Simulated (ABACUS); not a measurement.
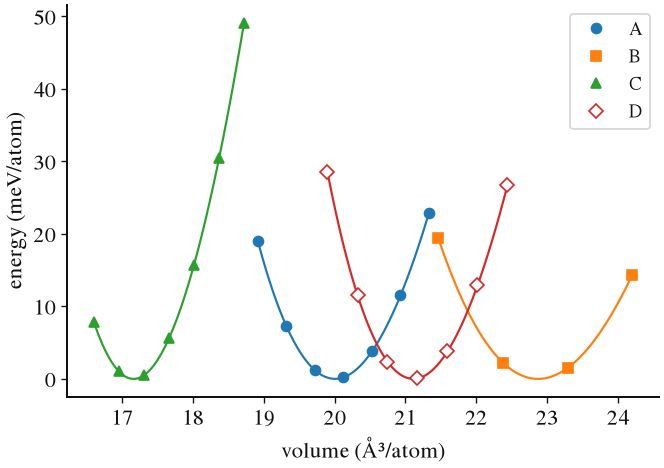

The picture above shows the energy against volume, with one curve for each compound, for Ge, Si, TePd and TiAs (all in space group P6_3/mmc (No. 194)). The labels are replaced by letters.

Method: DFT in plane waves or numerical atomic orbitals with pseudopotentials, no spin polarisation; energies at scaled volumes of the given cell, shape and fractions fixed, counted from the fit's minimum, third-order Birch-Murnaghan fit (ABACUS 3.10.1). Level: PBEsol.

```
       setting                                   value
   occupations                             Fermi–Dirac
smearing width                                 0.05 eV
    potentials  PseudoDojo NC SR 0.4.1 PBEsol standard
```

Which letter stands for which compound?

A: Si; B: Ge; C: TiAs; D: TePd.

Caveats: the atomic fractions, and in a volume scan the shape, are frozen while scaling, which makes layered, chain and framework solids too stiff.

Time and hardware: 28 of the runs behind this (PBEsol equation of state; inputs of 4 atoms) took 3.3 s to 5.9 min of wall time each (median 27 s), on 4 MPI ranks of various Intel Xeon processors. Launch command of the longest: `OMP_NUM_THREADS=1 mpirun -np 4 abacus > log`. The hosts were shared with other jobs.
